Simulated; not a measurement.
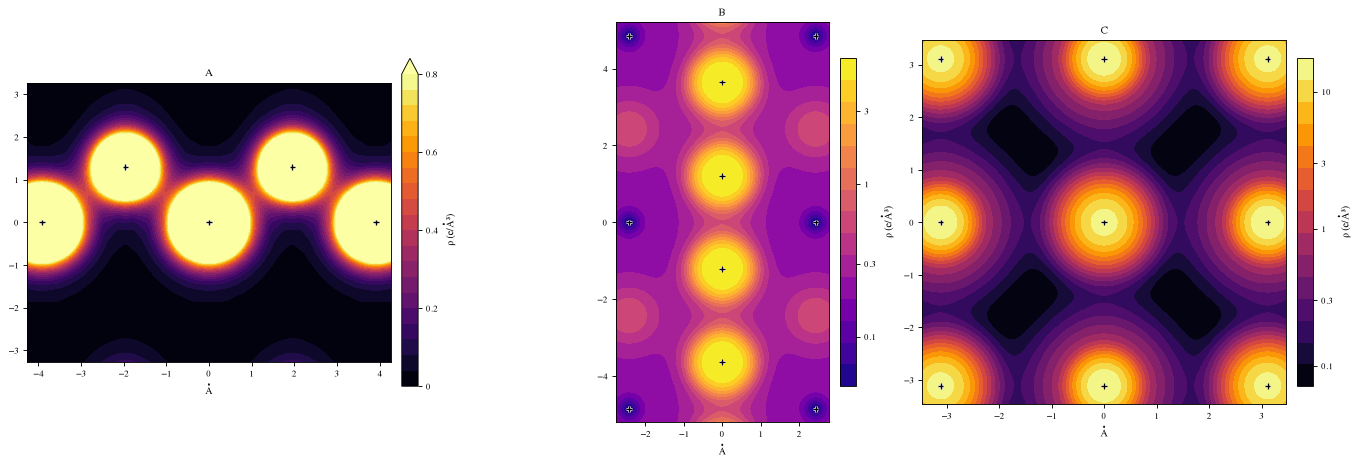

The valence charge density (pseudo) of 3 systems, each on a plane through atoms (crosses mark nuclei in the plane).

All numbers below come from an electronic-structure code, DFT PBEsol, plane waves, PAW.

System 1: GdTe, the (100) plane of the conventional cell. Space group Fm-3m; a cell that goes back to a database of computed crystals (as listed there, or changed since), not necessarily the ambient phase; spin-polarised.

System 2: Bi$_{2}$O$_{3}$, the (010) plane of the conventional cell. Space group P-4m2; a cell that goes back to a database of computed crystals (as listed there, or changed since), not necessarily the ambient phase.

```
Bi O
1.0
     3.91345    0.00000    0.00000
     0.00000    3.91345    0.00000
     0.00000    0.00000    5.84264
Bi O
2 3
Direct
  0.50000 0.00000 0.22252
  0.00000 0.50000 0.77748
  0.00000 0.00000 0.00000
  0.00000 0.00000 0.50000
  0.50000 0.50000 0.00000
```

System 3: BeMo$_{3}$, the (010) plane of the conventional cell. Space group Pm-3n; a cell that goes back to a database of computed crystals (as listed there, or changed since), not necessarily the ambient phase; computed without spin polarisation.

### Match each panel to its system.

Panel A is system 2, Bi$_{2}$O$_{3}$: the plane holds Bi and O. Bi–O (2.35 Å): ρ at the midpoint is about 0.46 e/Å³. Panel B is system 3, BeMo$_{3}$: the plane holds Be and Mo. Mo–Mo (2.43 Å): the density is about 0.64 e/Å³ at the midpoint. Panel C is system 1, GdTe: the plane holds Gd and Te. Gd–Te (3.11 Å): ρ at the midpoint is about 0.22 e/Å³.

Timing: 3 timed runs behind this (inputs of 2 to 8 atoms) needed 1.6 to 6.5 s of wall time each, on one thread of various AMD EPYC, Arm Neoverse and Intel Xeon processors. The hosts were shared, and the program was a development build.
